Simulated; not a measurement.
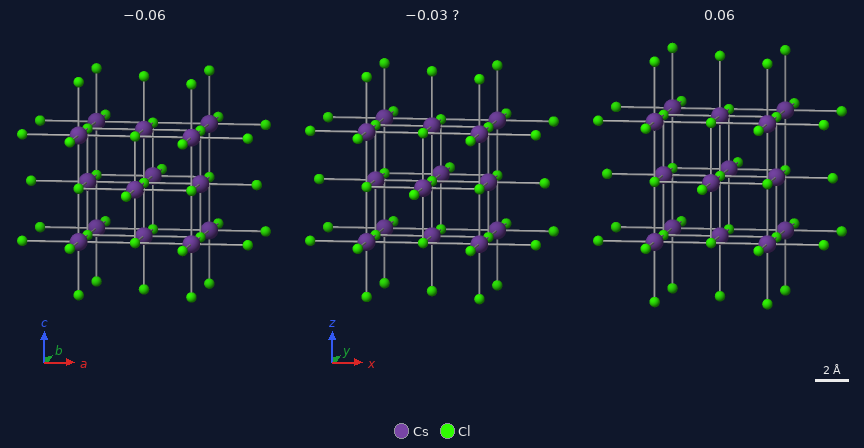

A scan of a crystal of CsCl (Fm-3m): the cell is strained along z alone, with the atoms kept at their fractional coordinates. x, y and z are the Cartesian axes of the input. A ball-and-stick model of the conventional cell (4 times the calculation's cell), seen along the b axis, with a slight tilt. Lengths and directions refer to the drawn axes.

Computed with DFT r2SCAN, scalar-relativistic, plane waves, PAW. Set-up: plane-wave cutoff 500 eV; k-point mesh 6 × 6 × 6; occupations gaussian; smearing width 0.05 eV; no spin polarisation. Energies (free energies at the smearing named) are counted from the relaxed crystal.

```json
{"strain": "−0.0600", "E − E(ref) (meV/atom)": "21.0"}
{"strain": "−0.0450", "E − E(ref) (meV/atom)": "10.8"}
{"strain": "−0.0300", "E − E(ref) (meV/atom)": "?"}
{"strain": "−0.0150", "E − E(ref) (meV/atom)": "0.9"}
{"strain": "0.0000", "E − E(ref) (meV/atom)": "0.0"}
{"strain": "0.0150", "E − E(ref) (meV/atom)": "1.1"}
{"strain": "0.0300", "E − E(ref) (meV/atom)": "3.8"}
{"strain": "0.0450", "E − E(ref) (meV/atom)": "7.8"}
{"strain": "0.0525", "E − E(ref) (meV/atom)": "10.1"}
{"strain": "0.0600", "E − E(ref) (meV/atom)": "12.7"}
```

Estimate the missing energy from the other rows, and compare with the calculation.

A straight line between the two neighbours gives 5.9 meV/atom. A cubic through the four nearest rows (−0.0600, −0.0450, −0.0150, 0.0000) gives, with Lagrange weights, (−0.1667)(21.0) + (0.6667)(10.8) + (0.6667)(0.9) + (−0.1667)(0.0) = 4.3 meV/atom. The calculation gives 4.3 meV/atom, so the cubic is right to the digits shown and the straight line 1.6 meV/atom too high, as the curve bends upwards here.

The whole profile:

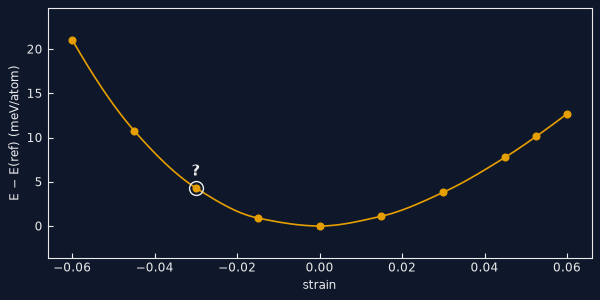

Timing: 9 of the runs behind this (r2SCAN single point; inputs of 2 atoms) needed 4 to 7 s of wall time each (median 6.7 s), on one thread (processor not recorded). The program was a development build.
